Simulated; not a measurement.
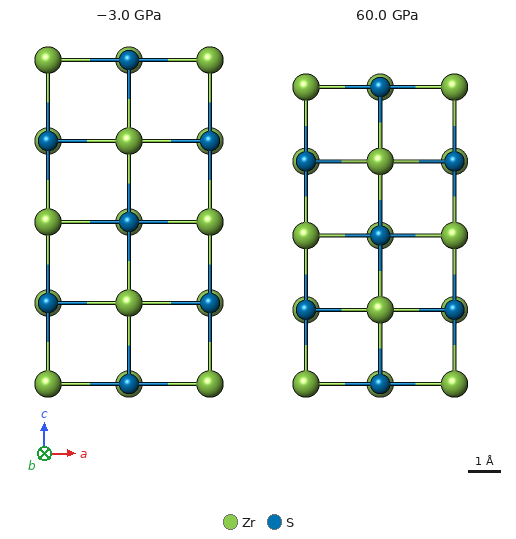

Solid ZrS (set up in Fm-3m), relaxed (cell and atoms) at several target pressures. The picture shows the first and the last member. Style: ball-and-stick. Shown: the conventional cell (4 times the calculation's cell), repeated 1 × 1 × 2 with one cell outlined, along the b axis. Lengths and directions refer to the drawn axes.

Computed with an electronic-structure code: DFT PBEsol, scalar-relativistic, plane waves, PAW. Set-up: plane-wave cutoff 420 eV; k-point mesh 14 × 14 × 14 at −3.0 to 30.0, 16 × 16 × 16 at 60.0 GPa; occupations gaussian; smearing width 0.1 eV; no spin polarisation; cell and atoms relaxed; force threshold 0.008 eV/Å.

| pressure (GPa) | volume (Å³/atom) | a (Å) |
| --- | --- | --- |
| −3.0 | 17.604 | 5.203 |
| 0.0 | 17.235 | 5.166 |
| 3.0 | 16.904 | 5.133 |
| 8.0 | 16.418 | 5.083 |
| 15.0 | ? | ? |
| 30.0 | 14.883 | 4.920 |
| 60.0 | 13.554 | 4.769 |

One row is withheld. What does the calculation give there?

Murnaghan's form V = V₀(1 + B′P/B₀)^(−1/B′), with V₀ = 17.235 Å³ from the row at zero pressure, fits the other rows with B₀ = 150 GPa and B′ = 3.93 (largest miss 0.013 Å³). At 15.0 GPa it gives 17.235 × (1 + 3.93 × 15.0/150)^(−1/3.93) = 15.841 Å³ per atom. The calculation gives 15.844 Å³/atom (a = 5.023 Å). The estimate is 0.003 Å³/atom too low. From the first member to the last: Zr–Zr 3.679 → 3.372 Å, S–Zr 2.601 → 2.384 Å.

The whole series:

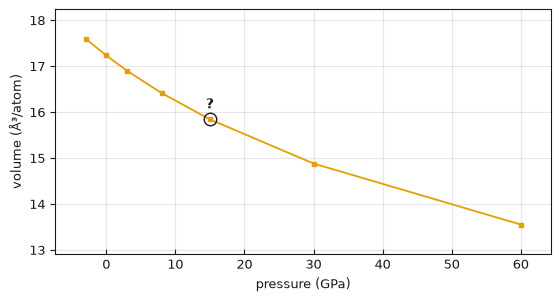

Run times: 7 of the runs behind this (inputs of 2 atoms) took 8.6 to 41 s of wall time each (median 29 s), on one thread of Intel Xeon 6975P-C (Granite Rapids) or Intel Xeon at 2.5 GHz (Skylake/Cascade Lake). Among them: PBEsol cell relaxation, 8.6 s. Launch command: `dft run input.yaml --threads 1 --pin off --max-ram 2560MiB --backend cpu --events-out ev --progress --plain --runs-dir out`. The hosts were shared, and the program was a development build.
